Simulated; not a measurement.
## Ge: single-point calculation

- system: Ge (C2/c, 2 atoms in the cell)
- method: DFT r2SCAN, scalar-relativistic, plane waves, PAW, no spin polarisation

The structure derives from a Materials Project entry. It belongs to a series of runs on one base structure; here: mode 5 (164.1 1/cm) frozen in, largest displacement +0.075 A. Figures and captions count atoms from 1; the log counts them from 0 in places.

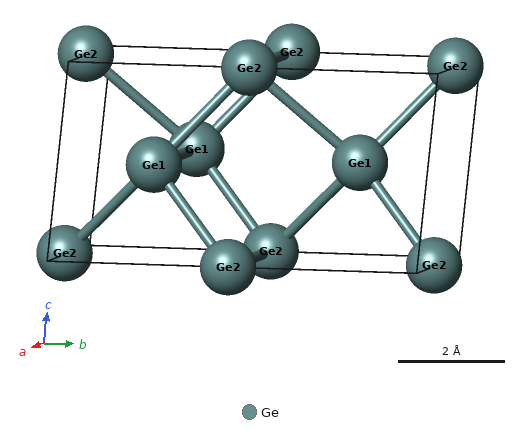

*The structure (ball-and-stick view of the cell 2 times as large as that of the calculation, set on its symmetry axes, seen slightly off an axis; atoms are numbered from 1 in the order of the input). An atom can appear more than once, as a periodic image.*

Summary:

| quantity | value |
| --- | --- |
| outcome | converged |
| space group (tolerance 0.01 Å) | C2/c (15) |
| electrons treated | 28 |
| free energy | −8605.0494 eV |
| Fermi energy | 10.949 eV |
| gap on the k-point mesh | none (metallic) |
| pressure | 0.75 GPa |
| largest force (length of the vector) | 0.537 eV/Å |
| hardware | 2 threads of Intel Xeon (Granite Rapids), 32 GiB of memory available, shared host |
| wall time | 86 s (CPU time 2.8 min) |
| peak memory | 2.5 GiB |

Input:
```yaml
crystal:
  lattice:
    - [-2.573490222, 2.573490222, 1.4090864228]
    - [2.573490222, -2.573490222, 1.4090864228]
    - [2.573490222, 2.573490222, -1.4090864228]
  atoms:
    - { symbol: Ge, position: [0.2396962871, 0.7396962871, 0.4793925743] }
    - { symbol: Ge, position: [0.5103037129, 0.5103037129, 0.0206074257] }
basis:
  ecutwfc: 500
kpoints:
  mp_grid: { grid: [24, 24, 24] }
hamiltonian:
  xc: r2scan
scf:
  occupations: { method: gaussian, width: 0.15 }
output:
  forces: true
  stress: true
  eigenvalues: true
  write_density: true
  write_potential: true
  elf: true
  volumetric_format: npy
```

Command:
```bash
dft run input.yaml --threads 2 --pin off --max-ram 5120MiB --backend cpu --events-out ev --progress --plain --runs-dir out
```

Log:
```
Engine: dft, x86_64-unknown-linux-gnu
Pseudopotentials: kind: paw
Pseudopotential: Ge, paw, valence charge 14, recommended cutoff 500 eV (meta_gga), Ge.paw
Functional definition: r2SCAN
  parameter k0 = 0.174
  parameter k1 = 0.065
  parameter a1 = 4.9479
  exchange = r2scan_x(k0 = k0, k1 = k1, a1 = a1)
  correlation = r2scan_c
Crystal: 2 atoms, lattice volume = 37.329 Å³
Basis set: ecut = 500 eV, 925 PW (Γ), exchange–correlation on 120×120×120 points (64 copies of the dense FFT grid, shifted against one another)
Bands: 18, of which v1, the nominal top of the filled ones, is band 14 counted from 1 (13 counted from 0)
Symmetry: 4 space group operations
Space group: C2/c (ITA 15), of the structure as read, at distance tolerance 3.3e-5 Å
k-points: 3614 of 13824
Non-local potential: Ge, projectors of the file, l = 0: 2, l = 1: 2, l = 2: 3, l = 3: 1
PAW form: soft (Blöchl's): semilocal exchange-correlation on the pseudo side does not see the compensation charge
PAW frozen core: Ge, regenerated for the run's functional (the file was generated under x = pbe(κ = 0.804, μ = 0.2195149727645171), c = pbe(β = 0.06672455060314922))
PAW one-centre angular grid: Ge, 590 points (default); XC on 160 Gauss nodes
Initial density: superposition of atomic densities (neutral atoms: chi_scale 0, normalization atom), corrected by the library's trained network
Initial wavefunctions: pseudopotential atomic-orbital guess
Functional: x = r2scan, c = r2scan; τ floored in thin density (d = 2e-4 eV/Å³)
SCF iter   1: F=—  HF=-8605.022735 eV  |F-HF|=—  |Δ(HF+E_count)|=         —  Δρ=7.06e-3  dr2=5.82e-3  dr2_τ=1.90e-3  ethr=1.77e-3  ⟨swp⟩=5.1  Hψ=267829  notcnv=0
preconditioner: auto → Kerker (q_TF=auto, 2.601 Å⁻¹)  [metal: Δε(μ)=0.001 eV  Ē_g=24.503 eV  σ=0.150 eV  W_gap=0.00  n_scr=16 (ndim 8)  ℏωp=32.2 eV  f_vac=0.000  D(μ)=0.73/eV (n_scr^D=4)]
SCF iter   2: F=—  HF=-8605.048344 eV  |F-HF|=—  |Δ(HF+E_count)|=   2.56e-2  Δρ=2.65e-3  dr2=1.18e-3  dr2_τ=2.27e-5  ethr=2.08e-5  ⟨swp⟩=2.0  Hψ=157660  notcnv=0  defer=344
SCF iter   3: F=—  HF=-8605.048982 eV  |F-HF|=—  |Δ(HF+E_count)|=   6.38e-4  Δρ=1.73e-3  dr2=6.01e-4  dr2_τ=7.23e-6  ethr=4.21e-6  ⟨swp⟩=1.0  Hψ=64598  notcnv=0  defer=344
SCF iter   4: F=—  HF=-8605.049306 eV  |F-HF|=—  |Δ(HF+E_count)|=   3.24e-4  Δρ=7.33e-4  dr2=1.19e-4  dr2_τ=1.48e-6  ethr=2.14e-6  ⟨swp⟩=1.6  Hψ=68234  notcnv=0  defer=344
SCF iter   5: F=—  HF=-8605.049372 eV  |F-HF|=—  |Δ(HF+E_count)|=   6.51e-5  Δρ=1.53e-4  dr2=5.80e-6  dr2_τ=5.26e-8  ethr=4.24e-7  ⟨swp⟩=2.0  Hψ=79101  notcnv=0  defer=344
SCF iter   6: F=—  HF=-8605.049373 eV  |F-HF|=—  |Δ(HF+E_count)|=   1.66e-6  Δρ=1.59e-5  dr2=9.38e-8  dr2_τ=6.20e-10  ethr=3.57e-10  ⟨swp⟩=6.5  Hψ=380263  notcnv=0
SCF iter   7: F=-8605.049373 eV  HF=-8605.049373 eV  |F-HF|=2.96e-10  |Δ(HF+E_count)|=   2.13e-8  Δρ=1.75e-6  dr2=1.25e-9  dr2_τ=1.70e-11  ethr=3.35e-10  ⟨swp⟩=5.0  Hψ=363036  notcnv=0
SCF 1 converged in 7 iterations: F = -8605.049373 eV  dr2 = 1.25e-9
  greatest PAW one-centre occupation: 0.998 electrons in one spin orbital (limit 2), on the Ge atom at site 1 (counted from 0), in its partial waves of l = 2
```

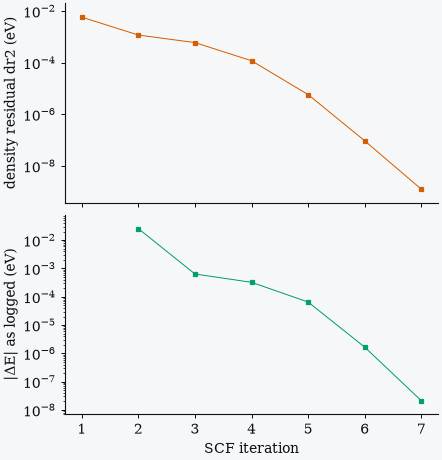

*Convergence of the self-consistent field: density residual dr2 and size of the energy change against the SCF iteration.*

The residual falls at every step.

```
SCF converged after 7 iterations
Free energy (F): -8605.049373 eV
Harris-Foulkes:  -8605.049373 eV  (|F-HF|=2.96e-10)
Internal energy: -8605.041156 eV  (E = F + TS)
E sigma→0 (E₀):  -8605.045264 eV
Entropy (-TS):   -0.008218 eV (-4.109 meV/atom)
Fermi energy:    10.949419 eV
--- Per-component energies (eV) ---
  E_band       = -243.786744
  E_kinetic    = 221.230819
  E_local      = -4314.571474  (includes V_loc(G=0)·N_el)
  E_nonlocal   = 835.971036
  E_hartree    = 1892.596421
  E_xc         = -138.311869
  E_vxc        = -136.177892  (∫ρ·V_xc dr)
  E_paw        = -4063.963700  (= ΣΔE_a)
  E_vpaw       = -643.198697  (= ΣTr[D̂ρ^β])
  E_aug_tail   = 0.000030  (compensation charges beyond the density's cutoff)
  E_vtau       = 7.767898  (kinetic-family band-sum trace: ∫τ·v_τ [+ j·A + Jᵃ·Aᵃ] dr)
  E_ewald      = -3035.820888
  E_core_change = -2.171532  (= ΣΔE_core)
  E_smearing   = -0.008218  (= −TS)
  E_closure    = 0.000000  (closes the sum)
  Σ components = -8605.049373   (vs F -8605.049373, Δ=0.00e0)
--- Forces (eV/Å), atoms counted from 1 ---
  atom   1  Ge     0.37996007     0.37996007     0.00000000
  atom   2  Ge    -0.37996007    -0.37996007    -0.00000000
  max |Σ_I F_I| component: 0.00e0 eV/Å
--- Stress (GPa, compression-positive) ---
        0.651181       0.027436      -0.353953
        0.027436       0.651181       0.353953
       -0.353953       0.353953       0.944442
  P = ⅓ Tr σ = 0.7489 GPa (7.489 kbar)
--- Band table (eV; the first three rows and the last of 3614) ---
  k-point 0: bands = ["-14.4807", "-14.4300", "-14.3958", "-14.3935", "-14.2843", "-14.2825", "-14.2787", "-14.2733", "-14.2031", "-14.1320", "-2.9499", "6.9408", "8.4249", "8.5489", "14.5880", "18.9415", "19.1856", "19.2915"]
  k-point 1: bands = ["-14.4798", "-14.4302", "-14.3958", "-14.3932", "-14.2857", "-14.2812", "-14.2782", "-14.2730", "-14.2037", "-14.1330", "-2.9301", "6.6891", "8.4465", "8.7564", "14.6844", "18.5866", "19.0808", "19.4101"]
  k-point 2: bands = ["-14.4771", "-14.4308", "-14.3970", "-14.3911", "-14.2879", "-14.2791", "-14.2768", "-14.2722", "-14.2053", "-14.1358", "-2.8706", "6.1430", "8.5111", "9.1732", "14.9674", "17.9916", "18.7941", "19.3973"]
  k-point 3613: bands = ["-14.4357", "-14.4357", "-14.3164", "-14.3164", "-14.2919", "-14.2919", "-14.2759", "-14.2759", "-14.2518", "-14.2518", "1.6636", "1.6636", "4.9322", "4.9322", "17.2220", "17.2220", "22.6879", "22.6879"]
```

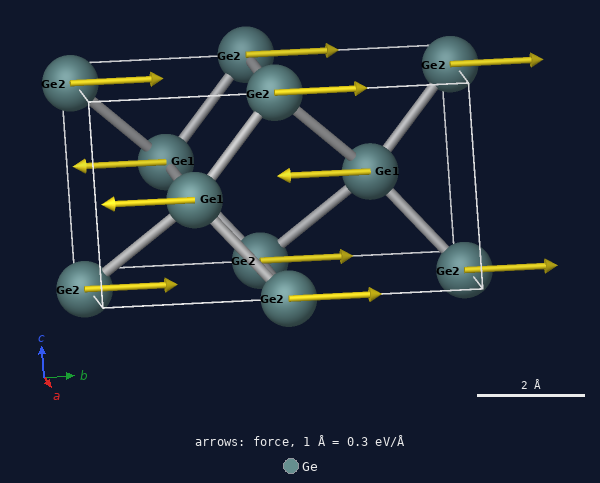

*Forces on the atoms as yellow arrows (ball-and-stick view of the cell 2 times as large as that of the calculation, set on its symmetry axes, seen slightly off an axis; atoms are numbered from 1 in the order of the input).*

The largest act on Ge1, Ge2 (0.54 eV/Å). The geometry is not a stationary point of this energy.

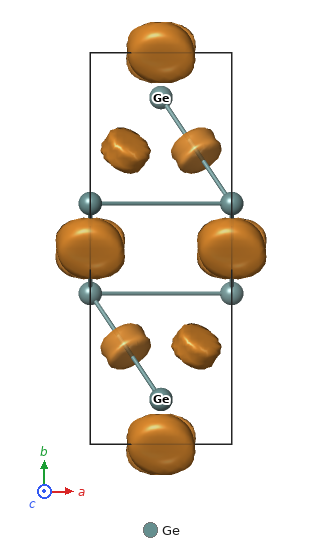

*Isosurface of the ELF at 0.55 (orange), seen along the c axis. Only the valence region is drawn (cores and ρ < 0.01 e/Å³ removed). Sticks mark near contacts. The outline is the cell set on symmetry axes.*

Values along the shortest contacts: Ge–Ge (2.57 Å): the ELF peaks at about 0.70 between the atoms. Ge–Ge (2.77 Å): the ELF peaks at about 0.65 between the atoms. The fields are those of the smooth PAW valence density.

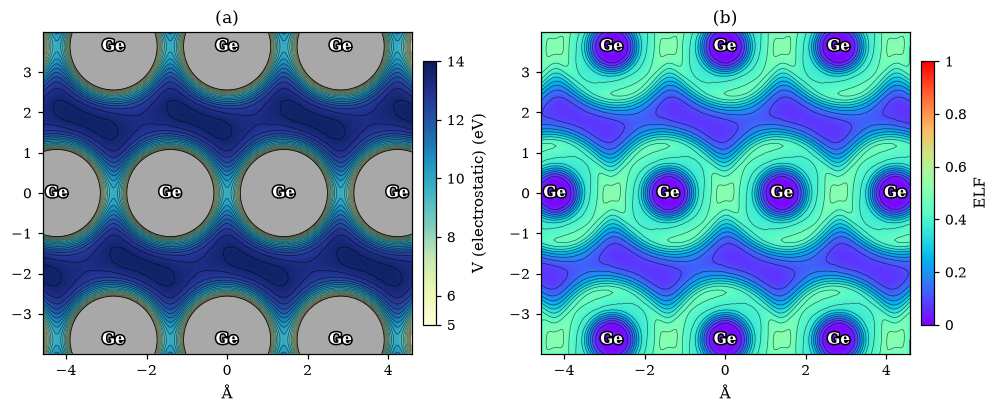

*(a) electrostatic potential (local pseudopotential plus Hartree) felt by an electron; (b) ELF on the (010) plane of the conventional cell. Grey discs, where drawn, cover atomic cores.*

The section cuts through Ge sites. Ge–Ge (2.82 Å): the ELF is about 0.50 at the midpoint (nearly free electrons, as in a simple metal). Outside the cores the potential energy rises away from the atoms and is highest about 2.0 Å from the nearest atoms; outside the discs it spans about 8 eV, and its zero is arbitrary.
